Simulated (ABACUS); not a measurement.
## PbTe: band-structure run

The run: band-structure run of PbTe (Pm-3m, 2 atoms in the cell). Method and program: Kohn-Sham DFT of a periodic cell, AM05, PseudoDojo NC SR 0.4.1 PBEsol standard, no spin polarisation (ABACUS 3.10.1).

The structure derives from a Materials Project entry. It belongs to a series of runs on one base structure; here: bands on the converged density.

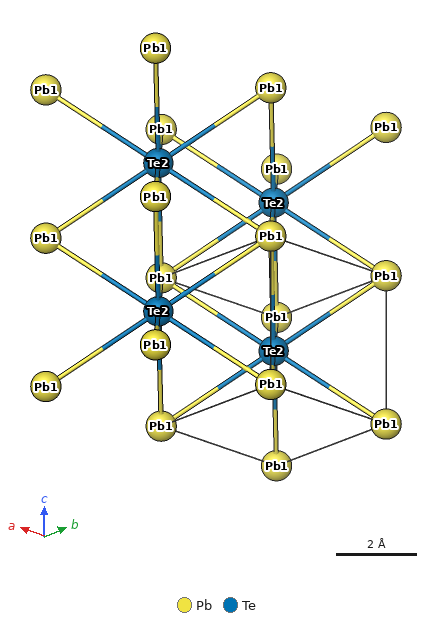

Fig. 1: The structure as given in the input (ball-and-stick view of the cell of the calculation, repeated 2 × 1 × 2, seen at an oblique angle; atoms are numbered from 1 in the order of the input). Near neighbours in the crystal (not all of them lie inside the picture): Pb has 8 Te at 3.47 Å; Te has 8 Pb at 3.47 Å.

Input file
```
INPUT_PARAMETERS
suffix              TePb
calculation         nscf
basis_type          pw
pseudo_dir          ./
symmetry            -1
dft_functional      GGA_X_AM05+GGA_C_AM05
ecutwfc             83.0
pseudo_rcut         10
nspin               1
nbands              25
ks_solver           dav
smearing_method     fd
smearing_sigma      0.00367493
scf_thr             1e-08
scf_nmax            100
mixing_type         broyden
mixing_beta         0.7
init_chg            file
pw_diag_thr         1e-07
out_band            1
kpar                4
```

File STRU
```
ATOMIC_SPECIES
Pb 207.2000 Pb.upf
Te 127.6000 Te.upf

LATTICE_CONSTANT
1.8897261246

LATTICE_VECTORS
4.0022870000 0.0000000000 0.0000000000
0.0000000000 4.0022870000 0.0000000000
0.0000000000 0.0000000000 4.0022870000

ATOMIC_POSITIONS
Direct

Pb
0.0
1
0.0000000000 0.0000000000 0.0000000000 1 1 1

Te
0.0
1
0.5000000000 0.5000000000 0.5000000000 1 1 1
```

File KPT
```
K_POINTS
8
Line
0.00000000 0.00000000 0.00000000 10 // G
0.00000000 0.50000000 0.00000000 10 // X
0.50000000 0.50000000 0.00000000 10 // M
0.00000000 0.00000000 0.00000000 10 // G
0.50000000 0.50000000 0.50000000 10 // R
0.00000000 0.50000000 0.00000000 1 // X
0.50000000 0.50000000 0.00000000 10 // M
0.50000000 0.50000000 0.50000000 1 // R
```

Hardware: 4 threads of Intel Xeon @ 2.50GHz (Skylake/Cascade Lake), 16 GiB of memory available, shared host.

Launched with:
```bash
OMP_NUM_THREADS=1 mpirun -np 4 abacus > log
```

Output
```
ABACUS v3.10.1

               Atomic-orbital Based Ab-initio Computation at UStc

 ------------------------------------------------------------------------------------

 READING GENERAL INFORMATION
                           global_out_dir = OUT.TePb/
                           global_in_card = INPUT
                               pseudo_dir = ./
                              orbital_dir =
                                    DSIZE = 4
                                    GSIZE = 1

 READING UNITCELL INFORMATION
                                    ntype = 2
                  lattice constant (Bohr) = 1.88973
              lattice constant (Angstrom) = 1

 READING ATOM TYPE 1
                               atom label = Pb
                      L=0, number of zeta = 1
                      L=1, number of zeta = 1
                      L=2, number of zeta = 1
             number of atom for this type = 1

 READING ATOM TYPE 2
                               atom label = Te
                      L=0, number of zeta = 1
                      L=1, number of zeta = 1
                      L=2, number of zeta = 1
             number of atom for this type = 1

                        TOTAL ATOM NUMBER = 2
DIRECT COORDINATES
    atom                   x                   y                   z     mag                  vx                  vy                  vz
taud_Pb1            0.0000000000        0.0000000000        0.0000000000  0.0000        0.0000000000        0.0000000000        0.0000000000
taud_Te1            0.5000000000        0.5000000000        0.5000000000  0.0000        0.0000000000        0.0000000000        0.0000000000

                          Volume (Bohr^3) = 432.635
                             Volume (A^3) = 64.1098

 Lattice vectors: (Cartesian coordinate: in unit of a_0)
             +4.00229                  +0                  +0
                   +0            +4.00229                  +0
                   +0                  +0            +4.00229
 Reciprocal vectors: (Cartesian coordinate: in unit of 2 pi/a_0)
            +0.249857                  -0                  +0
                   -0           +0.249857                  -0
                   +0                  -0           +0.249857
 The esolver type has been set to : ksdft_pw

                PAO radial cut off (Bohr) = 10

 Read in pseudopotential file is Pb.upf
                     pseudopotential type = NC
          exchange-correlation functional = PBESOL
                 nonlocal core correction = 1
                        valence electrons = 14
                                     lmax = 2
                           number of zeta = 3
                     number of projectors = 6
                           L of projector = 0
                           L of projector = 0
                           L of projector = 1
                           L of projector = 1
                           L of projector = 2
                           L of projector = 2
 XC functional updated to : GGA_X_AM05+GGA_C_AM05
          exchange-correlation functional = GGA_X_AM05+GGA_C_AM05
                PAO radial cut off (Bohr) = 10

 Read in pseudopotential file is Te.upf
                     pseudopotential type = NC
          exchange-correlation functional = PBESOL
                 nonlocal core correction = 1
                        valence electrons = 16
                                     lmax = 2
                           number of zeta = 3
                     number of projectors = 6
                           L of projector = 0
                           L of projector = 0
                           L of projector = 1
                           L of projector = 1
                           L of projector = 2
                           L of projector = 2
 XC functional updated to : GGA_X_AM05+GGA_C_AM05
          exchange-correlation functional = GGA_X_AM05+GGA_C_AM05
     initial pseudo atomic orbital number = 18

 SETUP THE ELECTRONS NUMBER
            electron number of element Pb = 14
      total electron number of element Pb = 14
            electron number of element Te = 16
      total electron number of element Te = 16
            AUTOSET number of electrons:  = 30
                           occupied bands = 15
                                   NBANDS = 25
                                   NLOCAL = 18

%%%%%%%%%%%%%%%%%%%%%%%%%%%%%%%%%%%%%%%%%%%%%%%%%%%%%%%%%%%%%%%%%%%%%%%%%%%%%%%%%%%%%%%%%%%%%%%%%%%%%%%%%%
 Warning: the number of valence electrons in pseudopotential > 4 for Pb: [Xe] 4f14 5d10 6s2 6p2
 Warning: the number of valence electrons in pseudopotential > 6 for Te: [Kr] 4d10 5s2 5p4
 Pseudopotentials with additional electrons can yield (more) accurate outcomes, but may be less efficient.
 If you're confident that your chosen pseudopotential is appropriate, you can safely ignore this warning.
%%%%%%%%%%%%%%%%%%%%%%%%%%%%%%%%%%%%%%%%%%%%%%%%%%%%%%%%%%%%%%%%%%%%%%%%%%%%%%%%%%%%%%%%%%%%%%%%%%%%%%%%%%

 SETUP THE PLANE WAVE BASIS
 energy cutoff for charge/potential (unit:Ry) = 332
            fft grid for charge/potential = [ 45, 45, 45 ]
                        fft grid division = [ 1, 1, 1 ]
        big fft grid for charge/potential = [ 45, 45, 45 ]
                                     nbxx = 91125
                                     nrxx = 91125

 SETUP PLANE WAVES FOR CHARGE/POTENTIAL
                    number of plane waves = 44059
                         number of sticks = 1505

 PARALLEL PW FOR CHARGE/POTENTIAL
     PROC   COLUMNS(POT)             PW
        1           1505          44059
 --------------- sum -------------------
        1           1505          44059
                            number of |g| = 403
                                  max |g| = 30.0282
                                  min |g| = 0

----------- Double Check Mixing Parameters Begin ------------
mixing_type: broyden
mixing_beta: 0.7
mixing_gg0: 1
mixing_gg0_min: 0.1
mixing_ndim: 8
----------- Double Check Mixing Parameters End ------------

 SETUP K-POINTS
                                    nspin = 1
                                   nkstot = 62
K-POINTS DIRECT COORDINATES
 KPOINTS    DIRECT_X    DIRECT_Y    DIRECT_Z  WEIGHT
       1  0.00000000  0.00000000  0.00000000  1.0000
       2  0.00000000  0.05000000  0.00000000  1.0000
       3  0.00000000  0.10000000  0.00000000  1.0000
       4  0.00000000  0.15000000  0.00000000  1.0000
       5  0.00000000  0.20000000  0.00000000  1.0000
       6  0.00000000  0.25000000  0.00000000  1.0000
       7  0.00000000  0.30000000  0.00000000  1.0000
       8  0.00000000  0.35000000  0.00000000  1.0000
       9  0.00000000  0.40000000  0.00000000  1.0000
      10  0.00000000  0.45000000  0.00000000  1.0000
      11  0.00000000  0.50000000  0.00000000  1.0000
      12  0.05000000  0.50000000  0.00000000  1.0000
      13  0.10000000  0.50000000  0.00000000  1.0000
      14  0.15000000  0.50000000  0.00000000  1.0000
      15  0.20000000  0.50000000  0.00000000  1.0000
      16  0.25000000  0.50000000  0.00000000  1.0000
      17  0.30000000  0.50000000  0.00000000  1.0000
      18  0.35000000  0.50000000  0.00000000  1.0000
      19  0.40000000  0.50000000  0.00000000  1.0000
      20  0.45000000  0.50000000  0.00000000  1.0000
      21  0.50000000  0.50000000  0.00000000  1.0000
      22  0.45000000  0.45000000  0.00000000  1.0000
      23  0.40000000  0.40000000  0.00000000  1.0000
      24  0.35000000  0.35000000  0.00000000  1.0000
      25  0.30000000  0.30000000  0.00000000  1.0000
      26  0.25000000  0.25000000  0.00000000  1.0000
      27  0.20000000  0.20000000  0.00000000  1.0000
      28  0.15000000  0.15000000  0.00000000  1.0000
      29  0.10000000  0.10000000  0.00000000  1.0000
      30  0.05000000  0.05000000  0.00000000  1.0000
[... 32 further k points ...]

           k-point number in this process = 16
       minimum distributed K point number = 15

[... K-POINTS CARTESIAN COORDINATES: 16 rows ...]

[... K-POINTS DIRECT COORDINATES: 16 rows ...]

 SETUP PLANE WAVES FOR WAVE FUNCTIONS
     energy cutoff for wavefunc (unit:Ry) = 83
              fft grid for wave functions = [ 45, 45, 45 ]
                    number of plane waves = 6403
                         number of sticks = 421

 PARALLEL PW FOR WAVE FUNCTIONS
     PROC   COLUMNS(POT)             PW
        1            421           6403
 --------------- sum -------------------
        1            421           6403

 SETUP NONLOCAL PSEUDOPOTENTIALS IN PLANE WAVE BASIS
 Pb non-local projectors:
 projector 1 L=0
 projector 2 L=0
 projector 3 L=1
 projector 4 L=1
 projector 5 L=2
 projector 6 L=2
 Te non-local projectors:
 projector 1 L=0
 projector 2 L=0
 projector 3 L=1
 projector 4 L=1
 projector 5 L=2
 projector 6 L=2
      TOTAL NUMBER OF NONLOCAL PROJECTORS = 36

 Init Non-Local PseudoPotential table :
 Init Non-Local-Pseudopotential done.

                                     npwx = 5546

 Make real space PAO into reciprocal space.
       max mesh points in Pseudopotential = 1001
     dq(describe PAO in reciprocal space) = 0.01
                                    max q = 1098

 number of pseudo atomic orbitals for Pb is 3
WARNING: norm of atomic wavefunction # 3 of atomic type Pb is 0.999519, renormalized

 number of pseudo atomic orbitals for Te is 3
WARNING: norm of atomic wavefunction # 3 of atomic type Te is 0.999976, renormalized

 -------------------------------------------
 NONSELF-CONSISTENT
 -------------------------------------------
                                 init_chg = file
 try to read charge from file
 Read in the charge density: OUT.TePb//TePb-CHARGE-DENSITY.restart

 PW ALGORITHM --------------- ION=   1  ELEC=   1--------------------------------

 k(1/62) Iter steps (avg)=14 threshold=1e-07
 k(2/62) Iter steps (avg)=13 threshold=1e-07

 k(3/62) Iter steps (avg)=11 threshold=1e-07

 k(4/62) Iter steps (avg)=10 threshold=1e-07

 k(5/62) Iter steps (avg)=10 threshold=1e-07

 k(6/62) Iter steps (avg)=10 threshold=1e-07
 k(7/62) Iter steps (avg)=11 threshold=1e-07

 k(8/62) Iter steps (avg)=16 threshold=1e-07
 k(9/62) Iter steps (avg)=21 threshold=1e-07
 k(10/62) Iter steps (avg)=26 threshold=1e-07
 k(11/62) Iter steps (avg)=25 threshold=1e-07
 k(12/62) Iter steps (avg)=22 threshold=1e-07
 k(13/62) Iter steps (avg)=12 threshold=1e-07
 k(14/62) Iter steps (avg)=12 threshold=1e-07
 k(15/62) Iter steps (avg)=13 threshold=1e-07
 k(16/62) Iter steps (avg)=14 threshold=1e-07
[... levels at 16 k points of this process ...]

 Density error is 0.00000000000
                          Error Threshold = 1.00000000000e-07
----------------------------------------------------------
     Energy           Rydberg                 eV
----------------------------------------------------------
 E_KohnSham     -349.5509072045      -4755.8840790506
 E_KS(sigma->0) -349.5503311607      -4755.8762415728
 E_Harris       -349.5509072045      -4755.8840790506
 E_band         -21.0411671391       -286.2797656624
 E_one_elec     -120.4394073332      -1638.6622034748
 E_Hartree      75.9217217797        1032.9680181743
 E_xc           -87.9652108269       -1196.8280930174
 E_Ewald        -217.0668587365      -2953.3461257770
 E_entropy(-TS) -0.0011520876        -0.0156749557
 E_descf        0.0000000000         0.0000000000
 E_exx          0.0000000000         0.0000000000
 E_Fermi        0.7066218058         9.6140828903
----------------------------------------------------------

 charge density convergence is achieved
 final etot is -4755.8840791 eV
 EFERMI = 9.6140828903 eV

 STATE ENERGY(eV) AND OCCUPATIONS    NSPIN == 1
 1/16 kpoint (Cartesian) = 0.0000 0.0000 0.0000 (5497 pws)
       1       -26.4167      0.0322581
       2       -26.4167      0.0322581
       3       -26.4135      0.0322581
       4       -26.4135      0.0322581
       5       -26.4135      0.0322581
       6       -7.17637      0.0322581
       7       -7.17637      0.0322581
       8       -7.09189      0.0322581
       9       -7.09189      0.0322581
      10       -7.09189      0.0322581
      11       -2.32611      0.0322581
      12        3.05552      0.0322581
      13        8.30648      0.0322581
      14        8.30648      0.0322581
      15        8.30648      0.0322581
      16        13.8569    4.52869e-39
      17        13.8569    4.52869e-39
      18        15.1067    6.32031e-50
      19        15.1067    6.32031e-50
      20        15.1067    6.32031e-50
      21        19.7009        0.00000
      22        21.1476        0.00000
      23        21.1476        0.00000
      24        21.1476        0.00000
      25        21.7602        0.00000

 2/16 kpoint (Cartesian) = 0.0000 0.012493 0.0000 (5490 pws)
       1       -26.4167      0.0322581
       2       -26.4166      0.0322581
       3       -26.4135      0.0322581
       4       -26.4135      0.0322581
       5       -26.4135      0.0322581
       6       -7.17629      0.0322581
       7       -7.17466      0.0322581
       8       -7.09253      0.0322581
       9       -7.09253      0.0322581
      10       -7.09185      0.0322581
      11       -2.30624      0.0322581
      12        3.01455      0.0322581
      13        8.28022      0.0322581
      14        8.32886      0.0322581
      15        8.32886      0.0322581
      16        13.8755    3.11901e-39
      17        13.9517    6.80146e-40
      18        14.9737    9.02128e-49
      19        15.0406    2.36953e-49
      20        15.0406    2.36953e-49
      21        19.8674        0.00000
      22        20.9044        0.00000
      23        20.9044        0.00000
      24        21.1583        0.00000
      25        21.3434        0.00000

 3/16 kpoint (Cartesian) = 0.0000 0.024986 0.0000 (5514 pws)
       1       -26.4167      0.0322581
       2       -26.4163      0.0322581
       3       -26.4136      0.0322581
       4       -26.4136      0.0322581
       5       -26.4135      0.0322581
       6       -7.17604      0.0322581
       7       -7.16967      0.0322581
       8       -7.09438      0.0322581
       9       -7.09438      0.0322581
      10       -7.09173      0.0322581
      11       -2.24694      0.0322581
      12        2.89297      0.0322581
      13        8.21837      0.0322581
      14        8.39549      0.0322581
      15        8.39549      0.0322581
      16        13.9314    1.02103e-39
      17        14.0438    1.07864e-40
      18        14.8201    1.94821e-47
      19        14.8490    1.09318e-47
      20        14.8490    1.09318e-47
      21        20.2813        0.00000
      22        20.6201        0.00000
      23        20.6201        0.00000
      24        20.6519        0.00000
      25        21.1901        0.00000

 4/16 kpoint (Cartesian) = 0.0000 0.037479 0.0000 (5522 pws)
       1       -26.4167      0.0322581
       2       -26.4159      0.0322581
       3       -26.4137      0.0322581
       4       -26.4137      0.0322581
       5       -26.4135      0.0322581
       6       -7.17565      0.0322581
       7       -7.16191      0.0322581
       8       -7.09726      0.0322581
       9       -7.09726      0.0322581
      10       -7.09153      0.0322581
      11       -2.14922      0.0322581
      12        2.69571      0.0322581
      13        8.15870      0.0322581
      14        8.50478      0.0322581
      15        8.50478      0.0322581
      16        13.6560    2.51682e-37
      17        14.0241    1.59980e-40
      18        14.5512    4.21954e-45
      19        14.5512    4.21954e-45
      20        15.2069    8.51888e-51
      21        19.9533        0.00000
      22        20.4581        0.00000
      23        20.4581        0.00000
      24        20.7802        0.00000
      25        21.2419        0.00000

 5/16 kpoint (Cartesian) = 0.0000 0.049971 0.0000 (5526 pws)
       1       -26.4167      0.0322581
       2       -26.4153      0.0322581
       3       -26.4138      0.0322581
       4       -26.4138      0.0322581
       5       -26.4135      0.0322581
       6       -7.17516      0.0322581
       7       -7.15215      0.0322581
       8       -7.10087      0.0322581
       9       -7.10087      0.0322581
      10       -7.09129      0.0322581
      11       -2.01502      0.0322581
      12        2.43304      0.0322581
      13        8.13720      0.0322581
      14        8.65374      0.0322581
      15        8.65374      0.0322581
      16        13.0476    4.84765e-32
      17        14.1528    1.21779e-41
      18        14.1759    7.66962e-42
      19        14.1759    7.66962e-42
      20        15.9202    5.42739e-57
      21        19.2871    3.09060e-86
      22        20.4252        0.00000
      23        20.4252        0.00000
      24        21.2449        0.00000
      25        21.3116        0.00000

 6/16 kpoint (Cartesian) = 0.0000 0.062464 0.0000 (5530 pws)
       1       -26.4166      0.0322581
       2       -26.4147      0.0322581
       3       -26.4140      0.0322581
       4       -26.4140      0.0322581
       5       -26.4135      0.0322581
       6       -7.17461      0.0322581
       7       -7.14134      0.0322581
       8       -7.10488      0.0322581
       9       -7.10488      0.0322581
      10       -7.09102      0.0322581
      11       -1.84779      0.0322581
      12        2.12127      0.0322581
      13        8.17622      0.0322581
      14        8.83743      0.0322581
      15        8.83743      0.0322581
      16        12.4023    1.95029e-26
      17        13.7559    3.41474e-38
      18        13.7559    3.41474e-38
      19        14.3162    4.64032e-43
      20        16.7900    1.51171e-64
      21        18.6642    7.94709e-81
      22        20.5083        0.00000
      23        20.5083        0.00000
      24        21.3960        0.00000
      25        21.6374        0.00000

[... levels at 10 further k points ...]

 --------------------------------------------
 !FINAL_ETOT_IS -4755.884079050627 eV
 --------------------------------------------

 Output bands in file: OUT.TePb/BANDS_1.dat
```

Results in brief

- outcome: converged
- space group (tolerance 0.01 Å): Pm-3m (221)
- electrons treated: 30
- Fermi energy of the self-consistent step: 9.877 eV
- wall time: 13 s (CPU time 51 s)
- peak memory: 0.52 GiB

Remarks

Spin–orbit coupling is left out, which matters for Pb.
